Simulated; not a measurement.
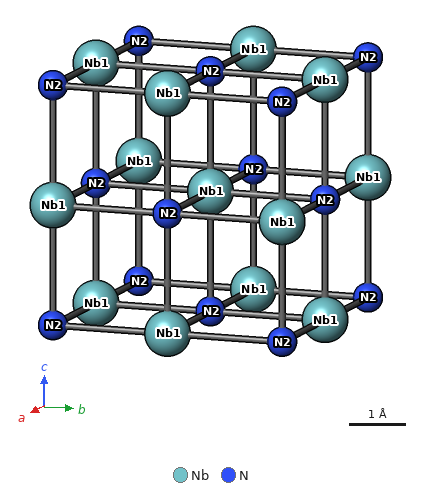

**Figure 1.** The structure as given in the input (ball-and-stick view of the cell 4 times as large as that of the calculation, set on its symmetry axes, seen slightly off an axis; atoms are numbered from 1 in the order of the input). Near neighbours in the crystal (not all of them lie inside the picture): Nb has 6 N at 2.19 Å; N has 6 Nb at 2.19 Å.

**Single-point calculation, with input and output: NbN (part 1 of 2)**

The run: single-point calculation of NbN (2 atoms in the cell). Method and program: DFT r2SCAN+U, scalar-relativistic, plane waves, PAW, Ueff = 1 eV on Nb atom 1 d, spin-polarised.

The structure derives from an entry of the Crystallography Open Database. It belongs to a series of runs on one base structure; here: random orbitals: harmonics, high filling. Figures and captions count atoms from 1; the log counts them from 0 in places.

### The program's output
```
Warning: crystal.symmetry: narrowed to the stabiliser of the occupation matrices — unitary ops 48 → 16; lowered by the specified shell (site 0, l: d); largest admitted image defect 8.9e-16, smallest excluded 9.5e-1 — at a splitting's scale: the group the occupation matrices' own texture admits
Nb: projections on atomic orbitals take those of the free atom [Ar 3d10] 4s2 4p6 4d4 5s1, of charge +0.00 (hamiltonian.pseudopotentials.projection_atoms); the dataset's partial waves leave at most 4.9e-6 of an orbital's norm unspanned inside its sphere
N: projections on atomic orbitals take those of the free atom [He] 2s2 2p3, of charge +0.00 (hamiltonian.pseudopotentials.projection_atoms); the dataset's partial waves leave at most 9.3e-9 of an orbital's norm unspanned inside its sphere
Engine: dft, aarch64-unknown-linux-gnu
Pseudopotentials: kind: paw
Pseudopotential: Nb, paw, valence charge 13, recommended cutoff 500 eV (meta_gga), Nb.paw
Pseudopotential: N, paw, valence charge 5, recommended cutoff 500 eV (meta_gga), N.paw
Functional definition: r2SCAN
  parameter k0 = 0.174
  parameter k1 = 0.065
  parameter a1 = 4.9479
  exchange = r2scan_x(k0 = k0, k1 = k1, a1 = a1)
  correlation = r2scan_c
Crystal: 2 atoms, lattice volume = 21.137 Å³
Basis set: ecut = 500 eV, 537 PW (Γ), exchange–correlation on 96×96×96 points (64 copies of the dense FFT grid, shifted against one another)
Bands: 14, of which v1, the nominal top of the filled ones, is band 9 counted from 1 (8 counted from 0)
Symmetry: 16 space group operations
k-points: 40 of 343
Non-local potential: Nb, projectors of the file, l = 0: 3, l = 1: 2, l = 2: 2, l = 3: 1
Non-local potential: N, projectors of the file, l = 0: 2, l = 1: 2, l = 2: 1
PAW form: soft (Blöchl's): semilocal exchange-correlation on the pseudo side does not see the compensation charge
PAW frozen core: Nb, regenerated for the run's functional (the file was generated under x = pbe(κ = 0.804, μ = 0.2195149727645171), c = pbe(β = 0.06672455060314922))
PAW frozen core: N, regenerated for the run's functional (the file was generated under x = pbe(κ = 0.804, μ = 0.2195149727645171), c = pbe(β = 0.06672455060314922))
PAW one-centre angular grid: Nb, 590 points (default); XC on 160 Gauss nodes
PAW one-centre angular grid: N, 302 points (default); XC on 160 Gauss nodes
Initial density: superposition of atomic densities (chi_scale 0.1, normalization cell, long waves kept (reshape's long-wave potential 0.00 eV rms))
Starting moments: Σ|m| = 2 μB on 1 of 2 sites
Initial wavefunctions: pseudopotential atomic-orbital guess
Functional: x = r2scan, c = r2scan; τ floored in thin density (d = 2e-4 eV/Å³)
```

Cost: the run behind this (2 atoms in its input) took 6.8 s on 2 threads of Arm Neoverse V2, with a peak memory of 0.36 GiB. Command: `dft run input.yaml --threads 2 --pin off --max-ram 3072MiB --backend cpu --events-out ev --progress --plain --runs-dir out`. The host was shared, so the time is rough. The program was a development build.
